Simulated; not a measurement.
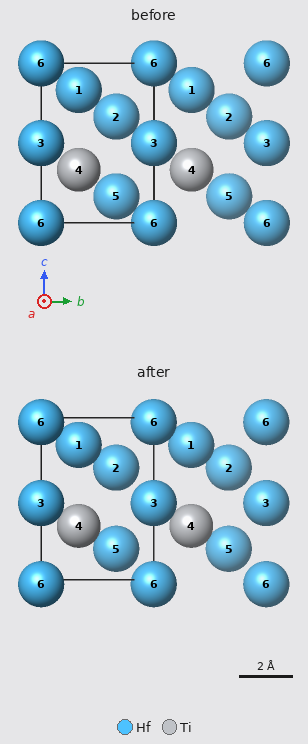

The structure of crystalline Hf$_{5}$Ti (set up in P-3m1) before (top) and after (bottom) a relaxation, at one scale.

A spheres-only model of the cell of the calculation, repeated 1 × 2 × 1 with one cell outlined, seen along the a axis.

Case: 5 of 6 Ti sites taken by Hf, cell and atoms relaxed.

Level of theory: DFT r2SCAN, scalar-relativistic, plane waves, PAW. Settings: plane-wave cutoff 500 eV; k-point mesh 12 × 12 × 6; occupations gaussian; smearing width 0.1 eV; no spin polarisation; cell and atoms relaxed; force threshold 0.015 eV/Å; at most 60 steps.

Question: Describe what moved and what it gained.

Answer: The run was cut off at its time limit before it had confirmed the relaxation, so the last structure need not be the relaxed one. After 3 geometry steps the energy has fallen by 17.8 meV per atom. Largest force component: 0.22 eV/Å at the start, 0.048 eV/Å at the end. The pressure goes from 0.43 to −0.38 GPa. The largest moves relative to the cell, 0.16 Å, are those of Hf2 and Hf6. Hf6 goes along −c. Ti stays in place. The drawn cell changes as follows: a = b 4.937 → 4.925 Å (−0.2 %), c 6.046 → 6.140 Å (+1.5 %); the volume changes by +1.1 %. Near-neighbour distances that change, for instance: Hf2–Hf6 3.491 → 3.325 Å, Hf2–Hf3 3.023 → 3.144 Å, Hf1–Hf3 3.491 → 3.598 Å, Hf1–Hf2 3.023 → 2.971 Å. The space group stays P-3m1 (No. 164).

Timing: the r2SCAN cell relaxation behind this (6 atoms in its input) was stopped at its time limit after 12 min of wall time on one thread of Arm Neoverse V1, with a peak memory of 1.3 GiB. Command: `dft run input.yaml --threads 1 --pin off --max-ram 2560MiB --backend cpu --events-out ev --progress --plain --runs-dir out`. The host was shared, so the time is rough. The program was a development build.
